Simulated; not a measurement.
# Run report: WTe$_{2}$, single-point calculation

- system: WTe$_{2}$ (P6₃/mmc, 6 atoms in the cell)
- method: DFT, LDA, dispersion d3bj, plane waves, PAW, no spin polarisation

The structure derives from a Materials Project entry.

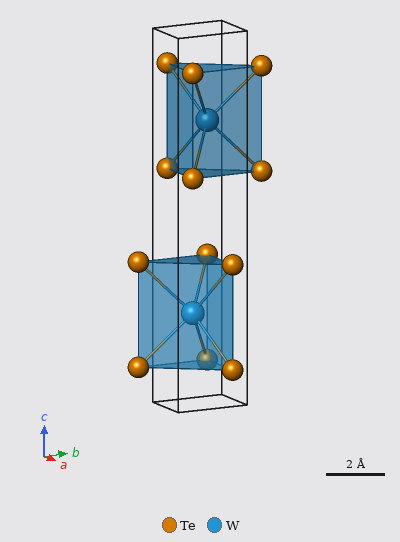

**Figure 1.** The input geometry (polyhedral view of the cell of the calculation, seen slightly off an axis; polyhedra are completed across the faces of the cell).

### Summary

| quantity | value |
| --- | --- |
| outcome | converged |
| space group (tolerance 0.01 Å) | P6₃/mmc (194) |
| electrons treated | 92 |
| free energy | −47572.4670 eV |
| Fermi energy | 15.691 eV |
| gap on the k-point mesh | 0.44 eV |
| pressure | 0.38 GPa |
| largest force (length of the vector) | 0.464 eV/Å |
| hardware | 1 thread of Intel Xeon (Sapphire Rapids), 32 GiB of memory available, shared host |
| wall time | 8.7 s |
| peak memory | 0.55 GiB |

### Notes

Settings chosen away from the usual ones: hamiltonian.xc set to lda (from pbe); scf.convergence.dr2_threshold set to 1e-05; accuracy set to high. These settings are looser than, or depart from, a standard set-up, so the numbers are not reference values for this system. Notes on the run: the SCF threshold is loose for the printed forces; the SCF threshold is looser than advised for the printed stress; the dispersion correction has no parameters fitted for this combination and takes those fitted for PBE. Spin–orbit coupling is left out, which matters for W.

### The input
```yaml
crystal:
  lattice:
    - [3.3920118739, 0.0, 0.0]
    - [-1.696005937, 2.9375684527, 0.0]
    - [0.0, 0.0, 13.0903700461]
  atoms:
    - { symbol: Te, position: [0.3333333333, 0.6666666667, 0.3907365148] }
    - { symbol: Te, position: [0.6666666667, 0.3333333333, 0.6092634852] }
    - { symbol: Te, position: [0.6666666667, 0.3333333333, 0.8907365148] }
    - { symbol: Te, position: [0.3333333333, 0.6666666667, 0.1092634852] }
    - { symbol: W, position: [0.3333333333, 0.6666666667, 0.75] }
    - { symbol: W, position: [0.6666666667, 0.3333333333, 0.25] }
basis:
  ecutwfc: 420
kpoints:
  mp_grid: { grid: [12, 12, 2] }
hamiltonian:
  xc: lda
  dispersion: d3bj
scf:
  occupations: { method: gaussian, width: 0.02 }
  convergence: { dr2_threshold: 1.0e-05 }
output:
  forces: true
  eigenvalues: true
  stress: true
accuracy: high
```

Launched with:
```bash
dft run input.yaml --threads 1 --pin off --max-ram 2560MiB --backend cpu --events-out ev --progress --plain --runs-dir out
```

### Output
```
Warning: the engine holds no damping parameters fitted to this dispersion correction and functional, so the run takes those fitted to pbe (hamiltonian.dispersion, under Limitations)
Warning: scf.convergence.dr2_threshold = 1e-5 eV is looser than this run's default, which is 1e-7 eV or tighter. The error in the forces grows as the threshold's square root, so leave the key out unless less accurate forces are enough
Warning: output.stress: scf.convergence.dr2_threshold = 1e-5 eV is looser than the 6e-10 eV advised for a printed stress (1e-10 eV for each atom of the cell: 6). What an SCF threshold leaves in a stress goes as its square root, and in the free energy as the threshold itself, and one threshold admits the most on a small cell: of the crystals measured, under no hybrid functional and no lock of the moments, on runs that ended without the residual-converged pass, on stresses that held no estimate of that error, the worst erred by over 100 MPa in a component at 1e-7 eV an atom and by under 5 at 1e-10. Set scf.convergence.dr2_threshold to 6e-10 eV or tighter. The threshold is an SCF's pass mark: one that does not reach it within its budget of iterations ends unconverged, or closes short of it on a stop that the run arms, and scf.convergence.dr2_threshold's page says what that costs each kind of run
Engine: dft, x86_64-unknown-linux-gnu
Pseudopotentials: kind: paw
Pseudopotential: Te, paw, valence charge 16, recommended cutoff 420 eV (normal), Te.paw
Pseudopotential: W, paw, valence charge 14, recommended cutoff 420 eV (normal), W.paw
Functional definition: SPW92
  exchange = slater_x
  correlation = pw_c
Crystal: 6 atoms, lattice volume = 130.436 Å³
Basis set: ecut = 420 eV, 2551 PW (Γ)
Bands: 56, of which v1, the nominal top of the filled ones, is band 46 counted from 1 (45 counted from 0)
Symmetry: 24 space group operations
Space group: P63/mmc (ITA 194), of the structure as read, at distance tolerance 5.1e-5 Å
k-points: 38 of 288
Non-local potential: Te, projectors of the file, l = 0: 2, l = 1: 2, l = 2: 2, l = 3: 2
Non-local potential: W, projectors of the file, l = 0: 3, l = 1: 2, l = 2: 2, l = 3: 1
PAW form: soft (Blöchl's): semilocal exchange-correlation on the pseudo side does not see the compensation charge
PAW frozen core: Te, regenerated for the run's functional, and the local potential with it (the file was generated under x = pbe(κ = 0.804, μ = 0.2195149727645171), c = pbe(β = 0.06672455060314922))
PAW frozen core: W, regenerated for the run's functional, and the local potential with it (the file was generated under x = pbe(κ = 0.804, μ = 0.2195149727645171), c = pbe(β = 0.06672455060314922))
PAW one-centre angular grid: Te, 590 points (default); XC on 64 Gauss nodes
PAW one-centre angular grid: W, 590 points (default); XC on 64 Gauss nodes
Initial density: superposition of atomic densities (neutral atoms: chi_scale 0, normalization atom), corrected by the library's trained network
Initial wavefunctions: pseudopotential atomic-orbital guess
Functional: x = slater, c = lda
SCF iter   1: F=—  HF=-47572.471995 eV  |F-HF|=—  |Δ(HF+E_count)|=         —  Δρ=6.91e-3  dr2=2.55e-2  ethr=1.77e-3  ⟨swp⟩=7.1  Hψ=9365  notcnv=0  defer=3
preconditioner: auto → Resta (q_TF=auto, 2.574 Å⁻¹)  ε∞=6.7  [insulator: Δε(μ)=0.453 eV  Ē_g=8.195 eV  σ=0.020 eV  W_gap=1.00  n_scr=40 (ndim 8)  ℏωp=19.5 eV  f_vac=0.000  D(μ)=0.00/eV (n_scr^D=0)  ε∞_Penn≈6.7]
SCF iter   2: F=—  HF=-47572.468098 eV  |F-HF|=—  |Δ(HF+E_count)|=   3.90e-3  Δρ=3.76e-3  dr2=8.49e-3  ethr=2.77e-5  ⟨swp⟩=2.8  Hψ=4053  notcnv=0  defer=102
SCF iter   3: F=—  HF=-47572.467010 eV  |F-HF|=—  |Δ(HF+E_count)|=   1.09e-3  Δρ=4.75e-4  dr2=2.35e-4  ethr=9.23e-6  ⟨swp⟩=2.2  Hψ=2680  notcnv=0  defer=65
automatic band count: iteration 3 solves 55 bands in place of 56: the levels show a gap, and the empty bands left out lie too high to hold charge; the band table lists the bands solved (type scf.n_extra_bands for more)
iter 4 did not close the SCF: its close was put off for the readings that it lacked (scf_convergence_deferred on its scf_iter line)
SCF iter   4: F=-47572.466957 eV  HF=-47572.466960 eV  |F-HF|=2.69e-6  |Δ(HF+E_count)|=   5.03e-5  Δρ=9.27e-5  dr2=7.38e-6  ethr=2.56e-7  ⟨swp⟩=2.0  Hψ=2629  notcnv=0  defer=65
iter 5 did not close the SCF: its close was put off for the readings that it lacked (scf_convergence_deferred on its scf_iter line)
SCF iter   5: F=-47572.466958 eV  HF=-47572.466958 eV  |F-HF|=8.58e-8  |Δ(HF+E_count)|=   1.46e-6  Δρ=1.44e-5  dr2=2.22e-7  ethr=8.02e-9  ⟨swp⟩=3.0  Hψ=3481  notcnv=0  defer=65
SCF iter   6: F=-47572.466958 eV  HF=-47572.466958 eV  |F-HF|=4.05e-9  |Δ(HF+E_count)|=   3.15e-8  Δρ=3.80e-6  dr2=1.47e-8  ethr=2.42e-10  ⟨swp⟩=5.8  Hψ=6981  notcnv=0
SCF 1 converged in 6 iterations: F = -47572.466958 eV  dr2 = 1.47e-8
  greatest PAW one-centre occupation: 1.000 electrons in one spin orbital (limit 2), on the W atom at site 5 (counted from 0), in its partial waves of l = 0
SCF converged after 6 iterations
Free energy (F): -47572.466958 eV
Harris-Foulkes:  -47572.466958 eV  (|F-HF|=4.05e-9)
Internal energy: -47572.466958 eV  (E = F + TS)
E sigma→0 (E₀):  -47572.466958 eV
Fermi energy:    15.690632 eV
--- Per-component energies (eV) ---
  E_band       = -995.955345
  E_kinetic    = 1644.876423
  E_local      = -5544.206243  (includes V_loc(G=0)·N_el)
  E_nonlocal   = -1202.271575
  E_hartree    = 3403.845117
  E_xc         = -1032.906389
  E_vxc        = -907.095717  (∫ρ·V_xc dr)
  E_paw        = -34662.561756  (= ΣΔE_a)
  E_vpaw       = -1794.949132  (= ΣTr[D̂ρ^β])
  E_aug_tail   = -0.000929  (compensation charges beyond the density's cutoff)
  E_ewald      = -10178.834922
  E_disp       = -3.687636  (pairwise vdW)
  E_core_change = 3.280951  (= ΣΔE_core)
  E_smearing   = -0.000000  (= −TS)
  E_closure    = -0.000000  (closes the sum)
  Σ components = -47572.466958   (vs F -47572.466958, Δ=0.00e0)
--- Forces (eV/Å), atoms counted from 1 ---
  atom   1  Te     0.00000000     0.00000000    -0.46351489
  atom   2  Te    -0.00000000    -0.00000000     0.46351489
  atom   3  Te    -0.00000000    -0.00000000    -0.46351489
  atom   4  Te     0.00000000     0.00000000     0.46351489
  atom   5  W      0.00000000     0.00000000    -0.00000000
  atom   6  W     -0.00000000    -0.00000000     0.00000000
  max |Σ_I F_I| component: 5.55e-17 eV/Å
--- Stress (GPa, compression-positive) ---
        0.830875      -0.000000       0.000000
       -0.000000       0.830875      -0.000000
        0.000000      -0.000000      -0.533023
  P = ⅓ Tr σ = 0.3762 GPa (3.762 kbar)
--- Band table (eV; the first three rows and the last of 38) ---
  k-point 0: bands = ["-58.5532", "-58.5532", "-22.8849", "-22.8848", "-22.7602", "-22.7602", "-22.7601", "-22.7601", "-21.4729", "-21.4729", "-21.4708", "-21.4708", "-21.4581", "-21.4581", "-21.4567", "-21.4567", "-21.4253", "-21.4253", "-21.4249", "-21.4214", "-21.4170", "-21.4156", "-21.4156", "-21.4136", "-21.4036", "-21.4036", "-21.3973", "-21.3973", "1.0023", "1.7541", "1.8799", "3.0916", "7.8603", "10.1154", "11.0407", "13.4382", "13.4382", "13.4802", "13.4802", "13.7147", "14.3913", "14.3913", "14.4981", "14.4981", "15.3847", "15.3933", "18.4126", "18.4126", "18.4963", "18.4963", "18.7294", "18.7294", "19.1500", "19.1500", "21.0304"]
  k-point 1: bands = ["-58.5532", "-58.5532", "-22.8848", "-22.8848", "-22.7602", "-22.7602", "-22.7602", "-22.7602", "-21.4719", "-21.4719", "-21.4719", "-21.4719", "-21.4575", "-21.4575", "-21.4575", "-21.4575", "-21.4235", "-21.4235", "-21.4210", "-21.4210", "-21.4210", "-21.4210", "-21.4149", "-21.4149", "-21.3998", "-21.3998", "-21.3998", "-21.3998", "1.2146", "1.2146", "2.6287", "2.6287", "8.6734", "8.6734", "12.6678", "12.6678", "13.4582", "13.4582", "13.4582", "13.4582", "14.4452", "14.4452", "14.4452", "14.4452", "15.3918", "15.3918", "18.4277", "18.4277", "18.4277", "18.4277", "18.9631", "18.9631", "18.9631", "18.9631", "21.4433"]
  k-point 2: bands = ["-58.5528", "-58.5528", "-22.8867", "-22.8866", "-22.7703", "-22.7702", "-22.7632", "-22.7632", "-21.4708", "-21.4707", "-21.4690", "-21.4687", "-21.4589", "-21.4580", "-21.4567", "-21.4552", "-21.4256", "-21.4235", "-21.4228", "-21.4213", "-21.4174", "-21.4156", "-21.4126", "-21.4123", "-21.4039", "-21.4028", "-21.3991", "-21.3962", "1.1200", "1.8720", "1.9704", "3.1626", "7.9989", "10.2494", "11.0150", "13.1323", "13.2053", "13.5291", "13.5891", "13.7722", "13.9649", "14.2122", "14.3409", "14.4042", "15.2206", "15.4692", "18.0433", "18.0715", "18.2104", "18.3489", "18.4362", "18.4756", "18.9230", "18.9681", "21.4712"]
  k-point 37: bands = ["-58.5459", "-58.5459", "-22.9142", "-22.9142", "-22.8782", "-22.8782", "-22.8616", "-22.8616", "-21.4556", "-21.4556", "-21.4538", "-21.4538", "-21.4497", "-21.4497", "-21.4401", "-21.4401", "-21.4303", "-21.4303", "-21.4300", "-21.4300", "-21.3941", "-21.3941", "-21.3924", "-21.3924", "-21.3858", "-21.3858", "-21.3687", "-21.3687", "4.4391", "4.4391", "4.5081", "4.5081", "9.5800", "9.5800", "9.7428", "9.7428", "10.6809", "10.6809", "10.7232", "10.7232", "12.5166", "12.5166", "12.7934", "12.7934", "14.8951", "14.8951", "16.6534", "16.6534", "16.8754", "16.8754", "18.1780", "18.1780", "18.9594", "18.9594", "20.6948"]
```
